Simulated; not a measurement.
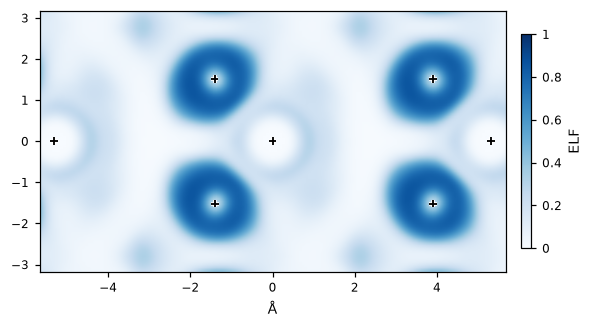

The ELF on a plane through atoms (crosses mark nuclei in the plane).

Computed with DFT PBEsol, scalar-relativistic, plane waves, PAW.

Candidates:
A. Si2Mo, a = 3.19 Å, b = 3.19 Å, c = 7.82 Å, α = 90.00°, β = 90.00°, γ = 90.00°. Space group I4/mmm; computed without spin polarisation.
B. Ta2O5, a = 3.90 Å, b = 3.90 Å, c = 10.22 Å, α = 92.66°, β = 92.66°, γ = 81.18°. Space group C2; a cell that goes back to a database of computed crystals (as listed there, or changed since), not necessarily the ambient phase.
C. Sn3O4, a = 5.32 Å, b = 8.34 Å, c = 5.65 Å, α = 90.01°, β = 90.11°, γ = 89.94°. Space group P-1; a generated structure, not necessarily the stable one.

**Which candidate gave the map?**

Candidate C: Sn3O4 on the (010) plane of the standardised cell, which holds Sn and O. Sn–O (2.07 Å): the ELF peaks at about 0.80 in the valence shell of O, 0.6 Å from its nucleus, and is about 0.25 at the midpoint: no localised pair shows between them.

Wall-clock times: PBEsol single point (2 runs, 14 atoms), 23 to 25 s each on 2 to 4 threads; PBEsol cell relaxation (3 atoms), 3.2 min on one thread. They ran on various Arm Neoverse and Intel Xeon processors. This isn't a like-for-like benchmark. The hosts were shared with other jobs. The program was a development build.
